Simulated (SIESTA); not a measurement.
## MoS2: 7 runs along one coordinate

System: MoS2 (P-3m1, 3 atoms in the cell).
Method: Kohn-Sham DFT of a periodic cell, LDA, PseudoDojo 0.4 standard, converted to PSML, no spin polarisation (SIESTA 5.4.2).

The 7 runs differ only in the geometry, by an even scaling of the cell at fixed fractional positions. The structure derives from a Materials Project entry.

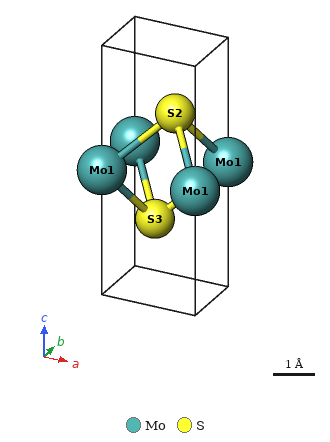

Figure 1. The structure of run 4 (ball-and-stick view of the cell of the calculation, seen slightly off an axis; atoms are numbered from 1 in the order of the input). An atom can appear more than once, as a periodic image.

## Input of run 4
```
SystemName                      MoS2
SystemLabel                     MoS2
NumberOfSpecies                 2
NumberOfAtoms                   3
%block ChemicalSpeciesLabel
  1  42 Mo
  2  16 S
%endblock ChemicalSpeciesLabel

LatticeConstant                 1.0 Ang
%block LatticeVectors
     3.2274645616     0.0000000000     0.0000000000
    -1.6137322808     2.7950663001     0.0000000000
     0.0000000000     0.0000000000     6.3124734200
%endblock LatticeVectors
AtomicCoordinatesFormat         Fractional
%block AtomicCoordinatesAndAtomicSpecies
     0.0000000000     0.0000000000     0.5000000000  1  Mo
     0.6666666667     0.3333333333     0.7446806800  2  S
     0.3333333333     0.6666666667     0.2553193200  2  S
%endblock AtomicCoordinatesAndAtomicSpecies

%block kgrid.MonkhorstPack
    9   0   0  0.0
    0   9   0  0.0
    0   0   4  0.0
%endblock kgrid.MonkhorstPack
XC.Functional                   LDA
XC.Authors                      PW92
PAO.BasisSize                   DZP
PAO.EnergyShift                 0.003 Ry
Mesh.Cutoff                     800 Ry
OccupationFunction              FD
ElectronicTemperature           0.05 eV
MaxSCFIterations                120
SCF.MustConverge                false
SCF.Mixer.Method                Pulay
SCF.Mixer.Weight                0.25
SCF.Mixer.History               8
SCF.DM.Tolerance                5.0e-05
SCF.H.Tolerance                 1.0e-03 eV
WriteForces                     true
Charge.Mulliken                 end
%block PAO.Basis
  Mo 5
  n=4 0 2
    3.234 0.000
  n=5 0 2
    8.826 0.000
  n=4 1 2
    3.729 0.000
  n=5 1 1
    8.826
  n=4 2 2
    6.749 0.000
%endblock PAO.Basis
```

Command:
```bash
siesta MoS2.fdf > MoS2.out 2>&1
```

Run 2 differs from it as follows:
```diff
-     3.2274645616     0.0000000000     0.0000000000
-    -1.6137322808     2.7950663001     0.0000000000
-     0.0000000000     0.0000000000     6.3124734200
+     3.1838448285     0.0000000000     0.0000000000
+    -1.5919224143     2.7572905031     0.0000000000
+     0.0000000000     0.0000000000     6.2271592669
```

## Results, with one run withheld

```csv
run,volume per atom (Å³),"free energy per atom, from the lowest run given (meV)",pressure (GPa)
1,17.843,12.08,5.99
2,18.222,?,?
3,18.602,0.00,−0.65
4,18.982,5.00,−3.49
5,19.361,16.31,−6.01
6,19.741,33.27,−8.26
7,20.120,55.28,−10.28
```

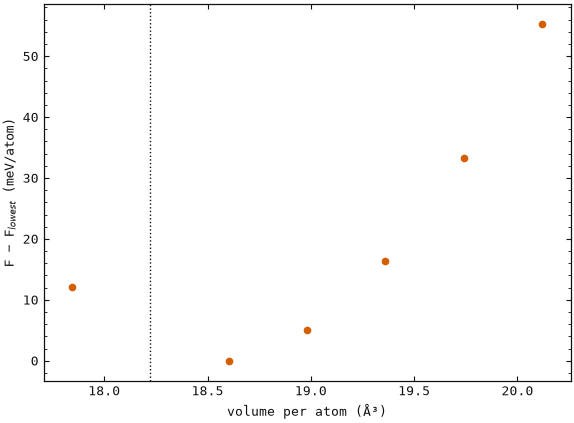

Figure 2. Free energy per atom of the runs given; the dotted line marks run 2.

What should run 2 give?

A cubic polynomial in V^(−2/3) (the Birch–Murnaghan form), fitted to the 6 runs given, misses them by at most 0.01 meV per atom. With x = V^(−2/3) − 0.14003 Å⁻², it reads F = 7.4486 − 5356.5 x + 9.3678e+05 x² + 1.5568e+06 x³ (meV per atom). At run 2 it gives 2.09 meV per atom, and the run itself gives 2.10. The slope of the fit gives a pressure −dF/dV of 2.49 GPa there, and the run prints 2.50 GPa. The fit has its minimum at 18.518 Å³ per atom, where V d²F/dV² gives 149 GPa. Cell shape and fractional positions are held, so this is the stiffness under even scaling; the relaxed bulk modulus wasn't computed and can be far lower in a crystal of layers, chains or molecules like this one.

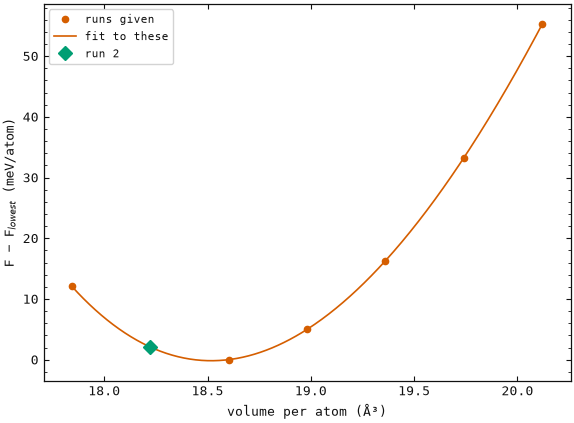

Figure 3. The fit and the withheld run.

## Some lines of the output (run 2)
```
[...]
outcell: Cell volume (Ang**3)        :     54.6669
stepf: Fermi-Dirac step function
siesta: Etot    =     -2508.988042
siesta: FreeEng =     -2508.999873
        iscf     Eharris(eV)        E_KS(eV)     FreeEng(eV)     dDmax    Ef(eV) dHmax(eV)
siesta: E_KS(eV) =            -2517.8874
siesta: E_KS - E_eggbox =     -2517.8874
siesta: Etot    =     -2517.887441
siesta: FreeEng =     -2517.895213
siesta:         Fermi =      -4.915176
siesta: Cell volume =         54.666893 Ang**3
    Orbital volume contribution        =           2.785561 eV
```

Notes: Points of doubt noted for this run: mulliken charges of long orbitals. With a small basis of atomic orbitals these values can differ much from converged plane-wave results.

Cost: 7 timed runs behind this (LDA single point; inputs of 3 atoms) needed 55 to 61 s of wall time each (median 58 s), on one thread of Arm Neoverse V1. Launch command of the longest: `siesta < MoS2.fdf > MoS2.out 2>&1`. The hosts were shared with other jobs, which can slow a run.
